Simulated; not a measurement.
## Geometry relaxation of Ge₈Pt₄F (part 3 of 3)

Continued. System: Ge₈Pt₄F (slab, 13 atoms in the cell). Method: DFT PBE, scalar-relativistic, plane waves, PAW, no spin polarisation; cutoff 420 eV, 10×5×1 k-mesh, Gaussian smearing of 0.1 eV. The structure derives from an entry of the Crystallography Open Database. The input holds or restrains some coordinates. It belongs to a series of runs on one base structure; here: F put at a hollow Ge-Pt-Pt site.

Geometry of the input (Å; fractional positions):
```
2.9981  0.0000  0.0000
0.0000  5.8248  0.0000
0.0000  0.0000  30.0111
Ge 0.0000  0.1693  0.2832
Pt 0.5000  0.5000  0.3099
Ge 0.0000  0.8307  0.3366
Ge 0.5000  0.3307  0.3877
Pt 0.0000  0.0000  0.4144
Ge 0.5000  0.6693  0.4411
Ge 0.0000  0.1690  0.4922
Pt 0.5000  0.4969  0.5187
Ge 0.0000  0.8260  0.5444
Ge 0.5000  0.3325  0.5973
Pt 0.0000  -0.0005  0.6196
Ge 0.5000  0.6838  0.6473
F  0.5000  0.8943  0.6900
```

Trajectory as extended XYZ (Å, eV, eV/Å), 12 frames, from step=1 to step=12:
```
13
Lattice="2.9981 0.0000 0.0000 0.0000 5.8248 0.0000 0.0000 0.0000 30.0111" Properties=species:S:1:pos:R:3:forces:R:3 step=1 energy=-85261.64508
Ge    0.0000    0.9861    8.5000    0.0000   0.4895   0.1303
Pt    1.4990    2.9124    9.3008    0.0000  -0.3370   0.5289
Ge    0.0000    4.8388   10.1016    0.0000  -0.2246  -0.2572
Ge    1.4990    1.9264   11.6365    0.0000  -0.0548  -0.2633
Pt    0.0000    0.0000   12.4373    0.0000  -0.0303  -0.0140
Ge    1.4990    3.8985   13.2381    0.0000   0.1597  -0.0738
Ge    0.0000    0.9845   14.7707    0.0000  -0.1047  -0.0205
Pt    1.4990    2.8942   15.5665    0.0000   0.2275   0.4297
Ge    0.0000    4.8112   16.3383    0.0000   0.2621  -0.0942
Ge    1.4990    1.9369   17.9242    0.0000  -0.8224  -0.2500
Pt    0.0000   -0.0028   18.5938    0.0000   0.2138  -1.4144
Ge    1.4990    3.9829   19.4266    0.0000  -0.1345  -1.1269
F     1.4990    5.2090   20.7066    0.0000   0.3554   2.4253
13
Lattice="2.9981 0.0000 0.0000 0.0000 5.8248 0.0000 0.0000 0.0000 30.0111" Properties=species:S:1:pos:R:3:forces:R:3 step=2 energy=-85262.03675
Ge    0.0000    0.9861    8.5000    0.0000   0.4984   0.1381
Pt    1.4990    2.9124    9.3008    0.0000  -0.3427   0.5381
Ge    0.0000    4.8388   10.1016    0.0000  -0.2298  -0.2695
Ge    1.4990    1.9264   11.6365    0.0000  -0.0386  -0.2708
Pt    0.0000    0.0000   12.4373    0.0000  -0.0062  -0.0665
Ge    1.4990    3.8985   13.2381    0.0000   0.1598  -0.0288
Ge    0.0000    0.9969   14.7628    0.0000   0.0253  -0.0647
Pt    1.4990    2.9109   15.5860    0.0000   0.1628   0.1548
Ge    0.0000    4.8323   16.2967    0.0000  -0.0856  -0.3619
Ge    1.4990    1.9083   17.8990    0.0000   0.1035  -0.1405
Pt    0.0000    0.0102   18.4989    0.0000   0.0964  -0.0995
Ge    1.4990    4.0488   19.3924    0.0000   0.2365   0.0014
F     1.4990    5.1097   20.8742    0.0000  -0.5804   0.4715
13
Lattice="2.9981 0.0000 0.0000 0.0000 5.8248 0.0000 0.0000 0.0000 30.0111" Properties=species:S:1:pos:R:3:forces:R:3 step=3 energy=-85262.17963
Ge    0.0000    0.9861    8.5000    0.0000   0.5020   0.1382
Pt    1.4990    2.9124    9.3008    0.0000  -0.3478   0.5506
Ge    0.0000    4.8388   10.1016    0.0000  -0.2340  -0.2782
Ge    1.4990    1.9264   11.6365    0.0000  -0.0296  -0.2839
Pt    0.0000    0.0000   12.4373    0.0000   0.0069  -0.1094
Ge    1.4990    3.8985   13.2381    0.0000   0.2030  -0.0840
Ge    0.0000    1.0172   14.7483    0.0000   0.0404  -0.0406
Pt    1.4990    2.9305   15.5868    0.0000   0.0732   0.0132
Ge    0.0000    4.8459   16.2612    0.0000  -0.0137  -0.1854
Ge    1.4990    1.9322   17.8831    0.0000   0.1708   0.0221
Pt    0.0000    0.0305   18.4781    0.0000   0.0643   0.0762
Ge    1.4990    4.0740   19.3800    0.0000   0.3686   0.5135
F     1.4990    4.9542   20.9916    0.0000  -0.8049  -0.3314
13
Lattice="2.9981 0.0000 0.0000 0.0000 5.8248 0.0000 0.0000 0.0000 30.0111" Properties=species:S:1:pos:R:3:forces:R:3 step=4 energy=-85262.29531
Ge    0.0000    0.9861    8.5000    0.0000   0.5027   0.1343
Pt    1.4990    2.9124    9.3008    0.0000  -0.3503   0.5613
Ge    0.0000    4.8388   10.1016    0.0000  -0.2366  -0.2816
Ge    1.4990    1.9264   11.6365    0.0000  -0.0228  -0.2920
Pt    0.0000    0.0000   12.4373    0.0000   0.0201  -0.1289
Ge    1.4990    3.8985   13.2381    0.0000   0.2401  -0.1125
Ge    0.0000    1.0367   14.7380    0.0000   0.0441  -0.0033
Pt    1.4990    2.9480   15.5869    0.0000   0.0170  -0.0236
Ge    0.0000    4.8635   16.2453    0.0000   0.0305  -0.0569
Ge    1.4990    1.9610   17.8868    0.0000   0.1359   0.0642
Pt    0.0000    0.0505   18.4834    0.0000   0.0435   0.0786
Ge    1.4990    4.0862   19.3731    0.0000   0.3285   0.6782
F     1.4990    4.7745   21.0672    0.0000  -0.7527  -0.6174
13
Lattice="2.9981 0.0000 0.0000 0.0000 5.8248 0.0000 0.0000 0.0000 30.0111" Properties=species:S:1:pos:R:3:forces:R:3 step=5 energy=-85262.40046
Ge    0.0000    0.9861    8.5000    0.0000   0.5004   0.1264
Pt    1.4990    2.9124    9.3008    0.0000  -0.3497   0.5685
Ge    0.0000    4.8388   10.1016    0.0000  -0.2387  -0.2785
Ge    1.4990    1.9264   11.6365    0.0000  -0.0167  -0.2912
Pt    0.0000    0.0000   12.4373    0.0000   0.0361  -0.1297
Ge    1.4990    3.8985   13.2381    0.0000   0.2693  -0.1212
Ge    0.0000    1.0529   14.7340    0.0000   0.0334   0.0060
Pt    1.4990    2.9611   15.5869    0.0000  -0.0027  -0.0168
Ge    0.0000    4.8804   16.2420    0.0000   0.0302   0.0004
Ge    1.4990    1.9880   17.8972    0.0000   0.0916   0.0443
Pt    0.0000    0.0689   18.4965    0.0000   0.0315   0.0776
Ge    1.4990    4.0949   19.3678    0.0000   0.2116   0.6523
F     1.4990    4.5856   21.1117    0.0000  -0.5962  -0.6383
13
Lattice="2.9981 0.0000 0.0000 0.0000 5.8248 0.0000 0.0000 0.0000 30.0111" Properties=species:S:1:pos:R:3:forces:R:3 step=6 energy=-85262.48772
Ge    0.0000    0.9861    8.5000    0.0000   0.4962   0.1163
Pt    1.4990    2.9124    9.3008    0.0000  -0.3467   0.5721
Ge    0.0000    4.8388   10.1016    0.0000  -0.2413  -0.2706
Ge    1.4990    1.9264   11.6365    0.0000  -0.0107  -0.2846
Pt    0.0000    0.0000   12.4373    0.0000   0.0512  -0.1244
Ge    1.4990    3.8985   13.2381    0.0000   0.2887  -0.1149
Ge    0.0000    1.0643   14.7340    0.0000   0.0164   0.0042
Pt    1.4990    2.9695   15.5874    0.0000  -0.0072  -0.0025
Ge    0.0000    4.8936   16.2472    0.0000   0.0184   0.0190
Ge    1.4990    2.0081   17.9074    0.0000   0.0386   0.0049
Pt    0.0000    0.0821   18.5153    0.0000   0.0162   0.0810
Ge    1.4990    4.0965   19.3665    0.0000   0.1033   0.5569
F     1.4990    4.3905   21.1376    0.0000  -0.4231  -0.5576
13
Lattice="2.9981 0.0000 0.0000 0.0000 5.8248 0.0000 0.0000 0.0000 30.0111" Properties=species:S:1:pos:R:3:forces:R:3 step=7 energy=-85262.55039
Ge    0.0000    0.9861    8.5000    0.0000   0.4935   0.1127
Pt    1.4990    2.9124    9.3008    0.0000  -0.3462   0.5739
Ge    0.0000    4.8388   10.1016    0.0000  -0.2414  -0.2707
Ge    1.4990    1.9264   11.6365    0.0000  -0.0075  -0.2814
Pt    0.0000    0.0000   12.4373    0.0000   0.0340  -0.1064
Ge    1.4990    3.8985   13.2381    0.0000   0.2595  -0.0638
Ge    0.0000    1.0502   14.7407    0.0000   0.0222  -0.0096
Pt    1.4990    2.9554   15.5885    0.0000  -0.0537   0.0074
Ge    0.0000    4.8785   16.2597    0.0000   0.0039   0.0040
Ge    1.4990    1.9527   17.9002    0.0000   0.0346  -0.0076
Pt    0.0000    0.0290   18.5484    0.0000   0.0226   0.0061
Ge    1.4990    4.0200   19.3643    0.0000   0.1014   0.4432
F     1.4990    4.1905   21.1403    0.0000  -0.3214  -0.4071
13
Lattice="2.9981 0.0000 0.0000 0.0000 5.8248 0.0000 0.0000 0.0000 30.0111" Properties=species:S:1:pos:R:3:forces:R:3 step=8 energy=-85262.59885
Ge    0.0000    0.9861    8.5000    0.0000   0.4893   0.1088
Pt    1.4990    2.9124    9.3008    0.0000  -0.3431   0.5704
Ge    0.0000    4.8388   10.1016    0.0000  -0.2454  -0.2712
Ge    1.4990    1.9264   11.6365    0.0000  -0.0022  -0.2766
Pt    0.0000    0.0000   12.4373    0.0000   0.0126  -0.1162
Ge    1.4990    3.8985   13.2381    0.0000   0.2315  -0.0403
Ge    0.0000    1.0364   14.7428    0.0000   0.0075  -0.0061
Pt    1.4990    2.9362   15.5857    0.0000  -0.0265   0.0003
Ge    0.0000    4.8609   16.2648    0.0000   0.0103   0.0010
Ge    1.4990    1.9251   17.8944    0.0000   0.0063   0.0107
Pt    0.0000   -0.0016   18.5635    0.0000   0.0069   0.0362
Ge    1.4990    3.9778   19.3742    0.0000   0.0510   0.3141
F     1.4990    3.9908   21.1501    0.0000  -0.1978  -0.3305
13
Lattice="2.9981 0.0000 0.0000 0.0000 5.8248 0.0000 0.0000 0.0000 30.0111" Properties=species:S:1:pos:R:3:forces:R:3 step=9 energy=-85262.63002
Ge    0.0000    0.9861    8.5000    0.0000   0.4857   0.1040
Pt    1.4990    2.9124    9.3008    0.0000  -0.3395   0.5686
Ge    0.0000    4.8388   10.1016    0.0000  -0.2490  -0.2682
Ge    1.4990    1.9264   11.6365    0.0000   0.0027  -0.2741
Pt    0.0000    0.0000   12.4373    0.0000   0.0046  -0.1234
Ge    1.4990    3.8985   13.2381    0.0000   0.2161  -0.0109
Ge    0.0000    1.0310   14.7433    0.0000  -0.0020   0.0109
Pt    1.4990    2.9267   15.5865    0.0000  -0.0236  -0.0149
Ge    0.0000    4.8554   16.2725    0.0000  -0.0030  -0.0050
Ge    1.4990    1.9032   17.8922    0.0000   0.0072  -0.0005
Pt    0.0000   -0.0228   18.5837    0.0000  -0.0141   0.0324
Ge    1.4990    3.9438   19.3787    0.0000   0.0093   0.0788
F     1.4990    3.7979   21.1365    0.0000  -0.0939  -0.0969
13
Lattice="2.9981 0.0000 0.0000 0.0000 5.8248 0.0000 0.0000 0.0000 30.0111" Properties=species:S:1:pos:R:3:forces:R:3 step=10 energy=-85262.64285
Ge    0.0000    0.9861    8.5000    0.0000   0.4821   0.1076
Pt    1.4990    2.9124    9.3008    0.0000  -0.3385   0.5628
Ge    0.0000    4.8388   10.1016    0.0000  -0.2491  -0.2787
Ge    1.4990    1.9264   11.6365    0.0000   0.0044  -0.2727
Pt    0.0000    0.0000   12.4373    0.0000  -0.0452  -0.1308
Ge    1.4990    3.8985   13.2381    0.0000   0.1567   0.0192
Ge    0.0000    0.9974   14.7508    0.0000  -0.0104  -0.0174
Pt    1.4990    2.8868   15.5797    0.0000   0.0045   0.0036
Ge    0.0000    4.8135   16.2725    0.0000   0.0144   0.0203
Ge    1.4990    1.8337   17.8779    0.0000   0.0138   0.0076
Pt    0.0000   -0.0913   18.6003    0.0000   0.0090  -0.0406
Ge    1.4990    3.8635   19.3689    0.0000  -0.0167   0.0513
F     1.4990    3.5996   21.1103    0.0000  -0.0249  -0.0322
13
Lattice="2.9981 0.0000 0.0000 0.0000 5.8248 0.0000 0.0000 0.0000 30.0111" Properties=species:S:1:pos:R:3:forces:R:3 step=11 energy=-85262.64260 accepted=F
Ge    0.0000    0.9861    8.5000    0.0000   0.4816   0.1057
Pt    1.4990    2.9124    9.3008    0.0000  -0.3366   0.5605
Ge    0.0000    4.8388   10.1016    0.0000  -0.2531  -0.2767
Ge    1.4990    1.9264   11.6365    0.0000   0.0071  -0.2727
Pt    0.0000    0.0000   12.4373    0.0000  -0.0485  -0.1503
Ge    1.4990    3.8985   13.2381    0.0000   0.1551   0.0264
Ge    0.0000    0.9967   14.7472    0.0000   0.0191   0.0188
Pt    1.4990    2.8885   15.5805    0.0000  -0.0083  -0.0094
Ge    0.0000    4.8167   16.2752    0.0000  -0.0213  -0.0239
Ge    1.4990    1.8368   17.8800    0.0000  -0.0404  -0.0194
Pt    0.0000   -0.0951   18.5952    0.0000  -0.0134   0.0983
Ge    1.4990    3.8539   19.3851    0.0000   0.0392  -0.0479
F     1.4990    3.5339   21.1161    0.0000   0.0193  -0.0094
13
Lattice="2.9981 0.0000 0.0000 0.0000 5.8248 0.0000 0.0000 0.0000 30.0111" Properties=species:S:1:pos:R:3:forces:R:3 step=12 energy=-85262.64359
Ge    0.0000    0.9861    8.5000    0.0000   0.4816   0.1069
Pt    1.4990    2.9124    9.3008    0.0000  -0.3378   0.5619
Ge    0.0000    4.8388   10.1016    0.0000  -0.2505  -0.2782
Ge    1.4990    1.9264   11.6365    0.0000   0.0058  -0.2729
Pt    0.0000    0.0000   12.4373    0.0000  -0.0473  -0.1380
Ge    1.4990    3.8985   13.2381    0.0000   0.1556   0.0220
Ge    0.0000    0.9966   14.7496    0.0000  -0.0024  -0.0036
Pt    1.4990    2.8866   15.5796    0.0000  -0.0005   0.0002
Ge    0.0000    4.8139   16.2742    0.0000   0.0040   0.0046
Ge    1.4990    1.8325   17.8775    0.0000   0.0015  -0.0001
Pt    0.0000   -0.0939   18.6007    0.0000   0.0014  -0.0078
Ge    1.4990    3.8583   19.3720    0.0000  -0.0043   0.0128
F     1.4990    3.5667   21.1081    0.0000  -0.0072  -0.0076
```

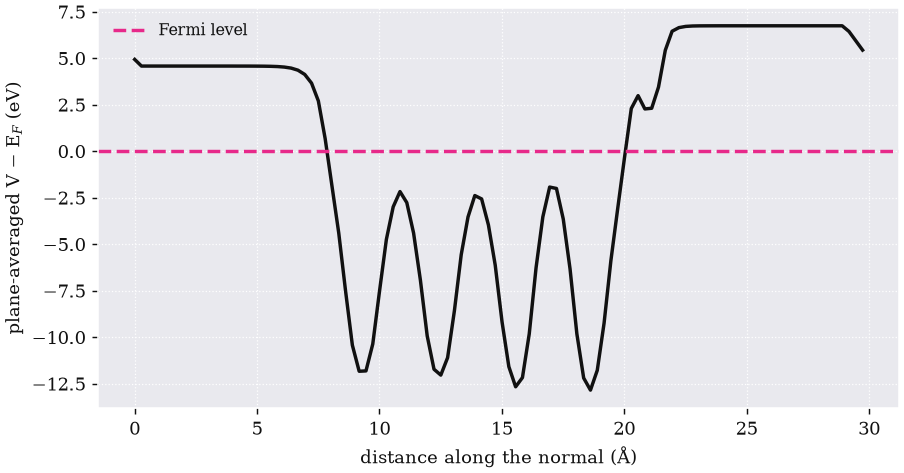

*Plane average of the electrostatic potential energy of an electron across the cell, from the Fermi level.*

The vacuum level lies 6.74 eV above the Fermi level on the upper side and 4.58 eV on the lower.

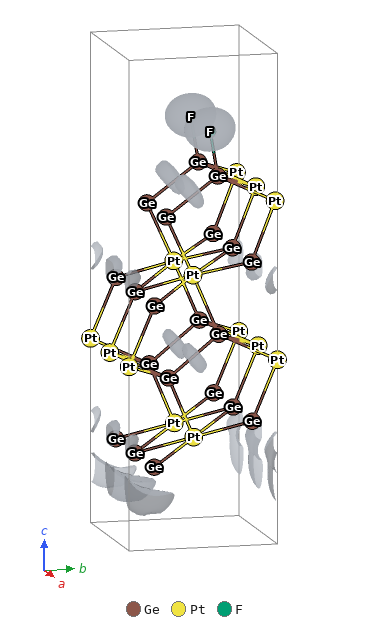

*Isosurface of the ELF at 0.6 (grey), seen slightly off an axis. Only the valence region is drawn (cores and ρ < 0.01 e/Å³ removed). Sticks mark near contacts.*

Profiles from the grid: Ge–F (1.76 Å): the ELF is about 0.40 at the midpoint. Ge–Pt (2.50 Å): the ELF is about 0.45 at the midpoint; no shared electron pair. The plotted fields are those of the smooth pseudo-waves, so they aren't physical inside the PAW spheres.

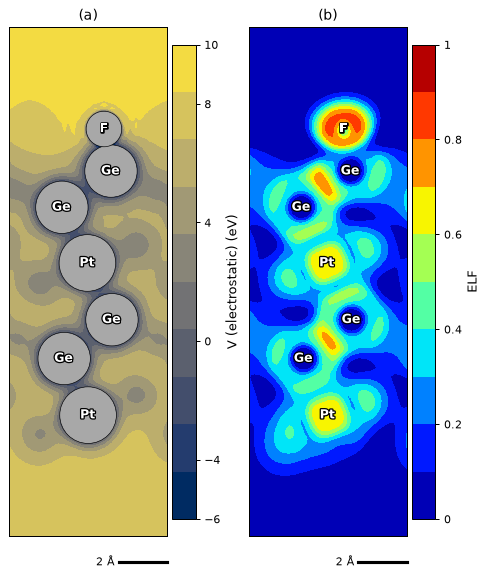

*(a) electrostatic potential (local pseudopotential plus Hartree) felt by an electron; (b) electron localisation function on the (100) plane of the calculation cell, a cut from vacuum to vacuum. Grey discs, where drawn, cover atomic cores.*

Ge–F (1.76 Å): the ELF is about 0.40 at the midpoint. Ge–Pt (2.53 Å): the ELF is about 0.45 at the midpoint; no shared electron pair. Ge–Ge (2.52 Å): the ELF peaks at about 0.80 between the atoms, as expected for localised, shared-pair bonding. Ge–Pt (2.54 Å): the ELF is about 0.45 at the midpoint; no localised pair between them. The strong features right at Pt lie inside the PAW spheres (semicore, d or f shells) and say nothing about bonding.

Key numbers:

- outcome: converged under the restraints of the input
- electrons treated: 191
- free energy: −85262.6436 eV
- work function, top face: 6.74 eV
- work function, bottom face: 4.58 eV
- Fermi energy: 2.646 eV
- gap on the k-point mesh: none (metallic)
- final volume: 524.10 Å³
- work function (upper face): 6.74 eV
- largest force (length of the vector) at the end, held atoms and coordinates included: 0.656 eV/Å
- hardware: 2 threads of Arm Neoverse V2, 128 GiB of memory available, shared host
- wall time: 17 min (CPU time 34 min)
- peak memory: 1.5 GiB

Remarks:

Warnings of the run: the exchange-correlation potential is rough where the density is thin. Spin–orbit coupling is left out, which matters for Pt. The cell holds an odd number of electrons but the run has no spin polarisation.
